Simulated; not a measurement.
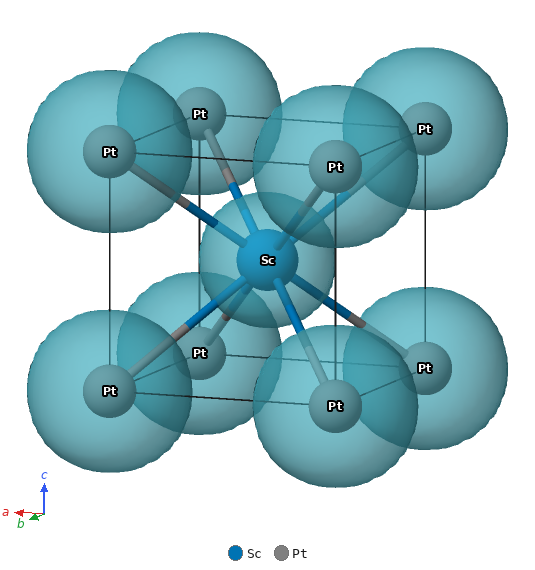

ScPt. Isosurface of the valence charge density (pseudo) at 0.6 e/Å³ (cyan), seen at an oblique angle. Sticks mark near contacts.

Space group Pm-3m; computed without spin polarisation.

The calculation used DFT LDA, scalar-relativistic, plane waves, PAW.

In a PAW calculation such maps are meaningful between the atoms, not at the nuclei.

Question: What does this surface tell about the bonding?

Answer: At this value the density breaks into separate islands; it holds about 80 % of the electrons treated as valence (semicore included). It bridges none of the near contacts. It is pinched off along the shortest Sc–Pt (2.80 Å) contacts. On the grid the lowest density along these lines, outside the cores, is 0.25 e/Å³ (Sc–Pt, 2.80 Å).

Question: Does the calculation give a band gap?

Answer: It has no gap at the Fermi level in this calculation.

Timing: the LDA cell relaxation behind this (2 atoms in its input) needed 23 s of wall time on one thread of AMD EPYC 7R43 (Zen 3). The host was shared, so the time is rough. The program was a development build.
